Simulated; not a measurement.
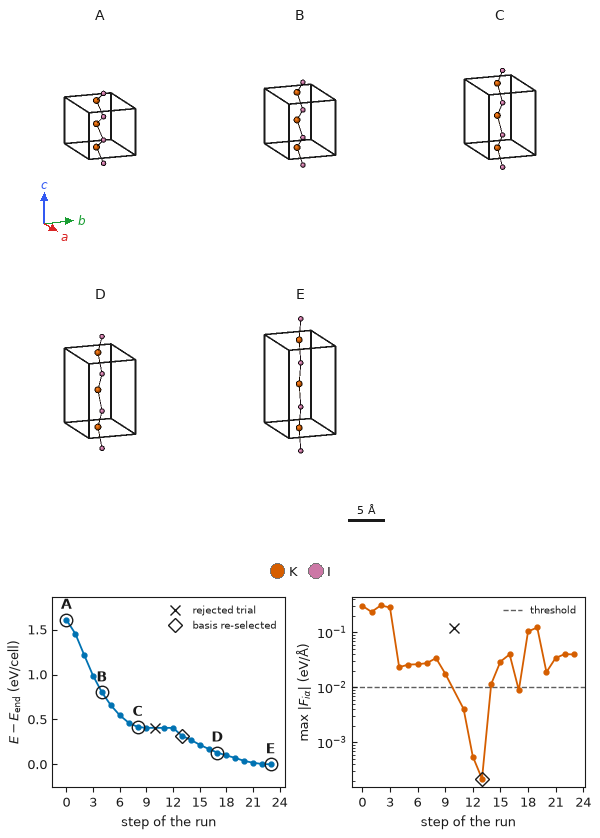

Frames of a relaxation of a wire of composition KI, marked on the history of the run. A ball-and-stick model of the 2 repeat of the cell, with the vacuum cut short, seen slightly off an axis.

Case: strip chain of atoms.

Level of theory: DFT r2SCAN, scalar-relativistic, plane waves, PAW. (plane-wave cutoff 500 eV; k-point mesh 1 × 1 × 19; occupations gaussian; smearing width 0.05 eV; collinear spin; cell relaxed at fixed a, b, alpha, beta, gamma; force threshold 0.01 eV/Å; at most 45 steps)

Describe the path.

Answer. The run was cut off at its time limit before it had confirmed the relaxation, so the last structure need not be the relaxed one. The largest moves relative to the layer's centre, 1.12 Å, are those of K and I atoms. Largest moves by element: K 1.12 Å, I 1.12 Å. Along the periodic axis the drawn cell goes c 6.766 → 12.780 Å (+88.9 %). Some distances before and after: I–I 3.383 → 6.390 Å, K–K 3.383 → 6.390 Å, I–K 3.333 → 3.257 Å. Among the angles between lasting bonds that change: I–K–I 61.0° → 157.6°, K–I–K 61.0° → 157.6°. The energy falls by 1.608 eV per cell of the calculation in 21 accepted moves (23 points after the start). Largest force component: 0.3 eV/Å at the start, 0.04 eV/Å at the end. The line search rejected the trial step at point 10 of the run, counted from 0. At 1 point the geometry stayed and the basis and grid were re-selected for the new cell (energy shift of 87.9 meV per cell of the calculation at most each time). The program noted that the starting moments weren't kept. From step 0 to 4: K and I atoms move most (0.25 Å), energy −0.808 eV per cell of the calculation. From step 4 to 8: K and I atoms move most (0.13 Å), energy −0.384 eV per cell of the calculation. From step 8 to 17: K and I atoms move most (0.22 Å), energy −0.285 eV per cell of the calculation. From step 17 to 23: K and I atoms move most (0.52 Å), energy −0.131 eV per cell of the calculation.

```json
{"step": "0", "E − E(0), meV/atom": "0.00", "largest force component, eV/Å": "0.3048", "note": ""}
{"step": "1", "E − E(0), meV/atom": "-77.23", "largest force component, eV/Å": "0.2365", "note": ""}
{"step": "2", "E − E(0), meV/atom": "-196.00", "largest force component, eV/Å": "0.3102", "note": ""}
{"step": "3", "E − E(0), meV/atom": "-311.40", "largest force component, eV/Å": "0.2846", "note": ""}
{"step": "4", "E − E(0), meV/atom": "-404.19", "largest force component, eV/Å": "0.0233", "note": ""}
{"step": "5", "E − E(0), meV/atom": "-475.39", "largest force component, eV/Å": "0.0260", "note": ""}
{"step": "6", "E − E(0), meV/atom": "-531.07", "largest force component, eV/Å": "0.0263", "note": ""}
{"step": "7", "E − E(0), meV/atom": "-572.11", "largest force component, eV/Å": "0.0276", "note": ""}
{"step": "8", "E − E(0), meV/atom": "-596.03", "largest force component, eV/Å": "0.0341", "note": ""}
{"step": "9", "E − E(0), meV/atom": "-600.77", "largest force component, eV/Å": "0.0179", "note": ""}
{"step": "10", "E − E(0), meV/atom": "-599.79", "largest force component, eV/Å": "0.1182", "note": "rejected"}
{"step": "11", "E − E(0), meV/atom": "-601.09", "largest force component, eV/Å": "0.0041", "note": ""}
{"step": "12", "E − E(0), meV/atom": "-601.15", "largest force component, eV/Å": "0.0006", "note": ""}
{"step": "13", "E − E(0), meV/atom": "-645.11", "largest force component, eV/Å": "0.0002", "note": "same geometry, new basis"}
{"step": "14", "E − E(0), meV/atom": "-668.02", "largest force component, eV/Å": "0.0115", "note": ""}
{"step": "15", "E − E(0), meV/atom": "-694.84", "largest force component, eV/Å": "0.0294", "note": ""}
{"step": "16", "E − E(0), meV/atom": "-718.10", "largest force component, eV/Å": "0.0399", "note": ""}
{"step": "17", "E − E(0), meV/atom": "-738.78", "largest force component, eV/Å": "0.0089", "note": ""}
{"step": "18", "E − E(0), meV/atom": "-754.57", "largest force component, eV/Å": "0.1041", "note": ""}
{"step": "19", "E − E(0), meV/atom": "-768.14", "largest force component, eV/Å": "0.1230", "note": ""}
{"step": "20", "E − E(0), meV/atom": "-784.83", "largest force component, eV/Å": "0.0190", "note": ""}
{"step": "21", "E − E(0), meV/atom": "-795.08", "largest force component, eV/Å": "0.0344", "note": ""}
{"step": "22", "E − E(0), meV/atom": "-802.09", "largest force component, eV/Å": "0.0404", "note": ""}
{"step": "23", "E − E(0), meV/atom": "-804.13", "largest force component, eV/Å": "0.0397", "note": ""}
```

Run time: the r2SCAN cell relaxation behind this (2 atoms in its input) was stopped at its time limit after 19 min of wall time on 2 threads of Arm Neoverse V2, with a peak memory of 1.8 GiB. Launch command: `dft run input.yaml --threads 2 --pin off --max-ram 5120MiB --backend cpu --events-out ev --progress --plain --runs-dir out`. The host was shared with other jobs. The program was a development build.
